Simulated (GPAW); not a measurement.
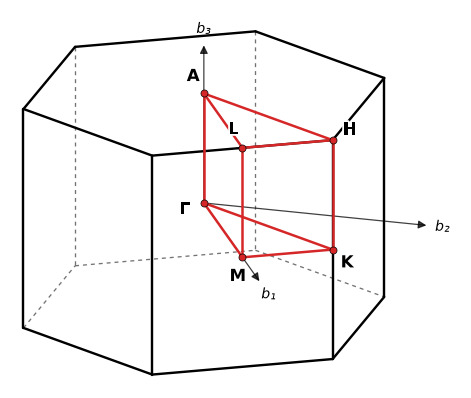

The first Brillouin zone and its special points. Crystal: CdO2, a cell listed in the Materials Project, as set up for an electronic-structure calculation. Geometry calculated from the standardised cell; symmetry tolerance 0.002 Å.

Space group P-3m1 (No. 164); a = 3.476 Å, b = 3.476 Å, c = 4.148 Å, α = 90.00°, β = 90.00°, γ = 120.00°.

Labels and path follow the convention of Hinuma et al. (2017), as computed by seekpath; the arrows show the directions of the reciprocal primitive vectors b₁, b₂, b₃, in which coordinates are given; lengths include the factor 2π.

List the special points with their coordinates and distances from Γ.

```tsv
point	k₁	k₂	k₃	length of k (1/Å)
Γ	0	0	0	0.000
A	0	0	1/2	0.757
K	1/3	1/3	0	1.205
H	1/3	1/3	1/2	1.423
M	1/2	0	0	1.044
L	1/2	0	1/2	1.289
```

What is the zone's volume?

(2π)³ over the primitive cell's volume of 43.41 Å³: 5.71 Å⁻³.

The PBE single point behind this (3 atoms in its input) took 69 s of wall time on one thread of Arm Neoverse V1. The host was shared with other jobs.
